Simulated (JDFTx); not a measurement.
# Run report: Tc, geometry relaxation (part 3 of 3)

Continued. System: Tc (4 atoms in the cell). Method: Kohn-Sham DFT of a periodic cell, RPBE, PseudoDojo-SR-PBE-0.5-standard, no spin polarisation (JDFTx 1.7.0 (patched build)); cutoff 1142.88 eV, 6×6×2 k-mesh, fermi-dirac of 0.05 eV. The structure derives from a Materials Project entry.

Geometry of the input (Å; fractional positions):
```
2.7394  0.0000  0.0000
-1.3697  2.3724  0.0000
0.0000  0.0000  8.7697
Tc 0.6667  0.3333  0.7500
Tc 0.0000  0.0000  0.5000
Tc 0.3333  0.6667  0.2500
Tc 0.0000  0.0000  0.0000
```

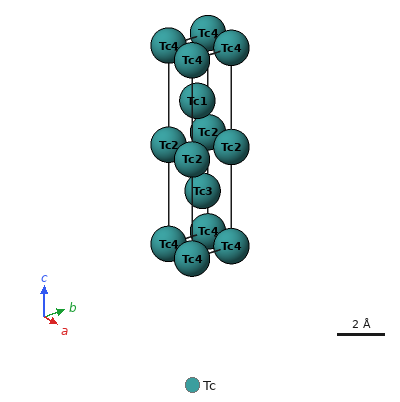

Fig. 1: The geometry at step 4 of the log (spheres-only view of the cell of the calculation, seen slightly off an axis; atoms are numbered from 1 in the order of the input).

### Output, continued
```
Setting wave functions to eigenvectors of Hamiltonian
# Lattice vectors:
R =
[      5.20677     -2.60339            0  ]
[  6.68409e-13       4.5092            0  ]
[            0            0      16.8822  ]
unit cell volume = 396.366

# Strain tensor in Cartesian coordinates:
[   0.00582229  1.28996e-13            0  ]
[   1.2912e-13   0.00582229            0  ]
[            0            0    0.0186979  ]

# Stress tensor in Cartesian coordinates [Eh/a0^3]:
[   6.4172e-06            0            0  ]
[            0   6.4172e-06            0  ]
[            0            0  3.03048e-06  ]

# Ionic positions in lattice coordinates:
ion Tc   0.666666666666667   0.333333333333333   0.750000000000000 1
ion Tc  -0.000000000000000  -0.000000000000000   0.500000000000000 1
ion Tc   0.333333333333333   0.666666666666667   0.250000000000000 1
ion Tc  -0.000000000000000   0.000000000000000  -0.000000000000000 1

# Forces in Cartesian coordinates:
force Tc  -0.000000000000000  -0.000000000000000   0.000000000000000 1
force Tc   0.000000000000000   0.000000000000000   0.000000000000000 1
force Tc   0.000000000000000  -0.000000000000000   0.000000000000000 1
force Tc   0.000000000000000   0.000000000000000   0.000000000000000 1

# Energy components:
   Eewald =     -280.8629061173103878
       EH =       45.4918183933773221
     Eloc =     -199.1327415038248887
      Enl =       41.2180519628244895
      Exc =      -54.3992629665387284
 Exc_core =       14.9926588399745366
       KE =      108.2359131945772788
-------------------------------------
     Etot =     -324.4564681969204116
       TS =        0.0013002262039902
-------------------------------------
        F =     -324.4577684231243779

LatticeMinimize: Iter:   6  F: -324.457768423124378  |grad|_K:  5.215e-04  alpha:  1.000e+00  linmin:  4.766e-01

#--- Lowdin population analysis ---
# oxidation-state Tc +0.125 +0.127 +0.125 +0.127

-------- Electronic minimization -----------
Will mix electronic density at each iteration.
	FillingsUpdate:  mu: +0.806876412  nElectrons: 60.000000
	FillingsUpdate:  mu: +0.808042354  nElectrons: 60.000000
SCF: Cycle:  0   F: -324.457768066450058   dF: -2.266e-06   |Residual|: 2.131e-04   |deigs|: 2.437e-07
	FillingsUpdate:  mu: +0.808051936  nElectrons: 60.000000
SCF: Cycle:  1   F: -324.457768122749599   dF: -5.630e-08   |Residual|: 1.631e-04   |deigs|: 1.754e-05
	FillingsUpdate:  mu: +0.808057011  nElectrons: 60.000000
[... 3 further cycles ...]
SCF: Cycle:  5   F: -324.457768229353690   dF: -3.350e-10   |Residual|: 1.879e-06   |deigs|: 6.238e-07
	FillingsUpdate:  mu: +0.808063937  nElectrons: 60.000000
SCF: Cycle:  6   F: -324.457768229483236   dF: -1.295e-10   |Residual|: 1.559e-06   |deigs|: 9.212e-08
SCF: Converged (|Delta E|<1.000000e-09 for 2 iters).

Setting wave functions to eigenvectors of Hamiltonian
LatticeMinimize: 	Wolfe criterion not satisfied: alpha: 1  (E-E0)/|gdotd0|: 0.0681834  gdotd/gdotd0: -1.13068 (taking cubic step)

-------- Electronic minimization -----------
Will mix electronic density at each iteration.
	FillingsUpdate:  mu: +0.808063937  nElectrons: 60.000000
	FillingsUpdate:  mu: +0.807443251  nElectrons: 60.000000
SCF: Cycle:  0   F: -324.457769041587369   dF: -6.392e-07   |Residual|: 1.126e-04   |deigs|: 7.669e-08
	FillingsUpdate:  mu: +0.807438062  nElectrons: 60.000000
SCF: Cycle:  1   F: -324.457769060072508   dF: -1.849e-08   |Residual|: 8.425e-05   |deigs|: 9.354e-06
	FillingsUpdate:  mu: +0.807435257  nElectrons: 60.000000
[... 2 further cycles ...]
SCF: Cycle:  4   F: -324.457769088063174   dF: -2.557e-10   |Residual|: 6.151e-06   |deigs|: 1.755e-06
	FillingsUpdate:  mu: +0.807431584  nElectrons: 60.000000
SCF: Cycle:  5   F: -324.457769088105863   dF: -4.269e-11   |Residual|: 1.007e-06   |deigs|: 4.011e-07
SCF: Converged (|Delta E|<1.000000e-09 for 2 iters).

Setting wave functions to eigenvectors of Hamiltonian
# Lattice vectors:
R =
[      5.20554     -2.60277            0  ]
[   6.4036e-13      4.50813            0  ]
[            0            0      16.8805  ]
unit cell volume = 396.138

# Strain tensor in Cartesian coordinates:
[   0.00558364  1.23617e-13            0  ]
[  1.23702e-13   0.00558364            0  ]
[            0            0    0.0185953  ]

# Stress tensor in Cartesian coordinates [Eh/a0^3]:
[  3.98899e-07            0            0  ]
[            0  3.98899e-07            0  ]
[            0            0 -1.83916e-06  ]

# Ionic positions in lattice coordinates:
ion Tc   0.666666666666667   0.333333333333333   0.750000000000000 1
ion Tc  -0.000000000000000  -0.000000000000000   0.500000000000000 1
ion Tc   0.333333333333333   0.666666666666667   0.250000000000000 1
ion Tc  -0.000000000000000   0.000000000000000  -0.000000000000000 1

# Forces in Cartesian coordinates:
force Tc   0.000000000000000  -0.000000000000000   0.000000000000000 1
force Tc   0.000000000000000   0.000000000000000  -0.000000000000000 1
force Tc  -0.000000000000000  -0.000000000000000  -0.000000000000000 1
force Tc  -0.000000000000000   0.000000000000000  -0.000000000000000 1

# Energy components:
   Eewald =     -280.9168568912176625
       EH =       45.4698955193934964
     Eloc =     -199.0597995065342900
      Enl =       41.2185934643641474
      Exc =      -54.4006950395875108
 Exc_core =       14.9926588172632691
       KE =      108.2397310019839978
-------------------------------------
     Etot =     -324.4564726343345455
       TS =        0.0012964537713315
-------------------------------------
        F =     -324.4577690881058629

LatticeMinimize: Iter:   7  F: -324.457769088105863  |grad|_K:  1.048e-04  alpha:  4.673e-01  linmin: -5.921e-03

#--- Lowdin population analysis ---
# oxidation-state Tc +0.124 +0.127 +0.124 +0.127

-------- Electronic minimization -----------
Will mix electronic density at each iteration.
	FillingsUpdate:  mu: +0.807431584  nElectrons: 60.000000
	FillingsUpdate:  mu: +0.807398158  nElectrons: 60.000000
SCF: Cycle:  0   F: -324.457769129500434   dF: -2.578e-08   |Residual|: 4.195e-05   |deigs|: 1.106e-08
	FillingsUpdate:  mu: +0.807397567  nElectrons: 60.000000
SCF: Cycle:  1   F: -324.457769128620839   dF: +8.796e-10   |Residual|: 3.374e-05   |deigs|: 1.548e-06
	FillingsUpdate:  mu: +0.807397649  nElectrons: 60.000000
[... 2 further cycles ...]
SCF: Cycle:  4   F: -324.457769133300417   dF: -1.876e-11   |Residual|: 5.748e-07   |deigs|: 4.365e-08
	FillingsUpdate:  mu: +0.807397206  nElectrons: 60.000000
SCF: Cycle:  5   F: -324.457769133310592   dF: -1.017e-11   |Residual|: 3.417e-07   |deigs|: 1.855e-08
SCF: Converged (|Delta E|<1.000000e-09 for 2 iters).

Setting wave functions to eigenvectors of Hamiltonian
# Lattice vectors:
R =
[      5.20544     -2.60272            0  ]
[   6.3817e-13      4.50804            0  ]
[            0            0      16.8817  ]
unit cell volume = 396.151

# Strain tensor in Cartesian coordinates:
[   0.00556498    1.233e-13            0  ]
[  1.23279e-13   0.00556498            0  ]
[            0            0    0.0186676  ]

# Stress tensor in Cartesian coordinates [Eh/a0^3]:
[  4.59191e-07            0            0  ]
[            0  4.59191e-07            0  ]
[            0            0 -9.25112e-07  ]

# Ionic positions in lattice coordinates:
ion Tc   0.666666666666667   0.333333333333333   0.750000000000000 1
ion Tc   0.000000000000000   0.000000000000000   0.500000000000000 1
ion Tc   0.333333333333333   0.666666666666667   0.250000000000000 1
ion Tc   0.000000000000000   0.000000000000000  -0.000000000000000 1

# Forces in Cartesian coordinates:
force Tc   0.000000000000000   0.000000000000000  -0.000000000000000 1
force Tc  -0.000000000000000  -0.000000000000000   0.000000000000000 1
force Tc   0.000000000000000  -0.000000000000000  -0.000000000000000 1
force Tc   0.000000000000000   0.000000000000000  -0.000000000000000 1

# Energy components:
   Eewald =     -280.9137387623754876
       EH =       45.4711291630634165
     Eloc =     -199.0639626648176090
      Enl =       41.2185626927711581
      Exc =      -54.4006077351539616
 Exc_core =       14.9926588088147987
       KE =      108.2394832343457409
-------------------------------------
     Etot =     -324.4564752633519333
       TS =        0.0012938699586302
-------------------------------------
        F =     -324.4577691333105918

LatticeMinimize: Iter:   8  F: -324.457769133310592  |grad|_K:  6.157e-05  alpha:  1.000e+00  linmin: -9.669e-01
LatticeMinimize: Converged (|Delta F|<1.000000e-06 for 2 iters).

#--- Lowdin population analysis ---
# oxidation-state Tc +0.124 +0.127 +0.124 +0.127

Dumping 'run.eigStats' ...
	eMin: -1.650234 at state 0 ( [ +0.000000 +0.000000 +0.000000 ] spin 0 )
	HOMO: +0.807291 at state 7 ( [ +0.000000 +0.500000 +0.500000 ] spin 0 )
	mu  : +0.807397
	LUMO: +0.810087 at state 4 ( [ +0.000000 +0.333333 +0.000000 ] spin 0 )
	eMax: +1.114922 at state 13 ( [ +0.333333 +0.333333 +0.500000 ] spin 0 )
	HOMO-LUMO gap: +0.002796
	Optical gap  : +0.010045 at state 4 ( [ +0.000000 +0.333333 +0.000000 ] spin 0 )
Done!
```

### Trajectory as extended XYZ (Å, eV, eV/Å), 9 frames, from step=0 to step=8
```
4
Lattice="2.7394 0.0000 0.0000 -1.3697 2.3723 0.0000 0.0000 0.0000 8.7697" Properties=species:S:1:pos:R:3:forces:R:3 step=0 energy=-8828.89384
Tc    1.3697    0.7908    6.5773    0.0000   0.0000   0.0000
Tc    0.0000    0.0000    4.3848    0.0000   0.0000   0.0000
Tc    0.0000    1.5816    2.1924    0.0000   0.0000   0.0000
Tc    0.0000    0.0000    0.0000    0.0000   0.0000   0.0000
4
Lattice="2.7450 0.0000 0.0000 -1.3725 2.3773 0.0000 0.0000 0.0000 8.7926" Properties=species:S:1:pos:R:3:forces:R:3 step=1 energy=-8828.91348
Tc    1.3725    0.7924    6.5944    0.0000   0.0000   0.0000
Tc    0.0000    0.0000    4.3963    0.0000   0.0000   0.0000
Tc    0.0000    1.5849    2.1981    0.0000   0.0000   0.0000
Tc    0.0000    0.0000    0.0000    0.0000   0.0000   0.0000
4
Lattice="2.7630 0.0000 0.0000 -1.3815 2.3928 0.0000 0.0000 0.0000 8.8699" Properties=species:S:1:pos:R:3:forces:R:3 step=2 energy=-8828.94281
Tc    1.3815    0.7976    6.6524    0.0000   0.0000   0.0000
Tc    0.0000    0.0000    4.4349    0.0000   0.0000   0.0000
Tc    0.0000    1.5952    2.2175    0.0000   0.0000   0.0000
Tc    0.0000    0.0000    0.0000    0.0000   0.0000   0.0000
4
Lattice="2.7621 0.0000 0.0000 -1.3810 2.3920 0.0000 0.0000 0.0000 8.8857" Properties=species:S:1:pos:R:3:forces:R:3 step=3 energy=-8828.94380
Tc    1.3810    0.7973    6.6643    0.0000   0.0000   0.0000
Tc    0.0000    0.0000    4.4429    0.0000   0.0000   0.0000
Tc    0.0000    1.5947    2.2214    0.0000   0.0000   0.0000
Tc    0.0000    0.0000    0.0000    0.0000   0.0000   0.0000
4
Lattice="2.7591 0.0000 0.0000 -1.3795 2.3894 0.0000 0.0000 0.0000 8.9050" Properties=species:S:1:pos:R:3:forces:R:3 step=4 energy=-8828.94493
Tc    1.3795    0.7965    6.6787    0.0000   0.0000   0.0000
Tc    0.0000    0.0000    4.4525    0.0000   0.0000   0.0000
Tc    0.0000    1.5930    2.2262    0.0000   0.0000   0.0000
Tc    0.0000    0.0000    0.0000    0.0000   0.0000   0.0000
4
Lattice="2.7520 0.0000 0.0000 -1.3760 2.3833 0.0000 0.0000 0.0000 8.9478" Properties=species:S:1:pos:R:3:forces:R:3 step=5 energy=-8828.94547
Tc    1.3760    0.7944    6.7108    0.0000   0.0000   0.0000
Tc    0.0000    0.0000    4.4739    0.0000   0.0000   0.0000
Tc    0.0000    1.5889    2.2369    0.0000   0.0000   0.0000
Tc    0.0000    0.0000    0.0000    0.0000   0.0000   0.0000
4
Lattice="2.7553 0.0000 0.0000 -1.3777 2.3862 0.0000 0.0000 0.0000 8.9337" Properties=species:S:1:pos:R:3:forces:R:3 step=6 energy=-8828.94566
Tc    1.3777    0.7954    6.7003    0.0000   0.0000   0.0000
Tc    0.0000    0.0000    4.4668    0.0000   0.0000   0.0000
Tc    0.0000    1.5908    2.2334    0.0000   0.0000   0.0000
Tc    0.0000    0.0000    0.0000    0.0000   0.0000   0.0000
4
Lattice="2.7547 0.0000 0.0000 -1.3773 2.3856 0.0000 0.0000 0.0000 8.9328" Properties=species:S:1:pos:R:3:forces:R:3 step=7 energy=-8828.94568
Tc    1.3773    0.7952    6.6996    0.0000   0.0000   0.0000
Tc    0.0000    0.0000    4.4664    0.0000   0.0000   0.0000
Tc    0.0000    1.5904    2.2332    0.0000   0.0000   0.0000
Tc    0.0000    0.0000    0.0000    0.0000   0.0000   0.0000
4
Lattice="2.7546 0.0000 0.0000 -1.3773 2.3856 0.0000 0.0000 0.0000 8.9334" Properties=species:S:1:pos:R:3:forces:R:3 step=8 energy=-8828.94568
Tc    1.3773    0.7952    6.7001    0.0000   0.0000   0.0000
Tc    0.0000    0.0000    4.4667    0.0000   0.0000   0.0000
Tc    0.0000    1.5904    2.2334    0.0000   0.0000   0.0000
Tc    0.0000    0.0000    0.0000    0.0000   0.0000   0.0000
```

### Results in brief

- outcome: converged
- space group (tolerance 0.01 Å): P6₃/mmc (194)
- electrons treated: 60
- free energy: −8828.9457 eV
- Fermi energy: 21.970 eV
- gap on the k-point mesh: none (metallic)
- pressure: 0.00 GPa
- final volume: 58.70 Å³
- largest force (length of the vector) at the end: under 0.001 eV/Å
- final cell: a = 2.755 Å, b = 2.755 Å, c = 8.933 Å, α = 90.00°, β = 90.00°, γ = 120.00°
- hardware: 1 thread of AMD EPYC (Zen 3), 32 GiB of memory available, shared host
- wall time: 7.9 min
- peak memory: 0.22 GiB

### Remarks

Points of doubt noted for this run: coarse mesh.
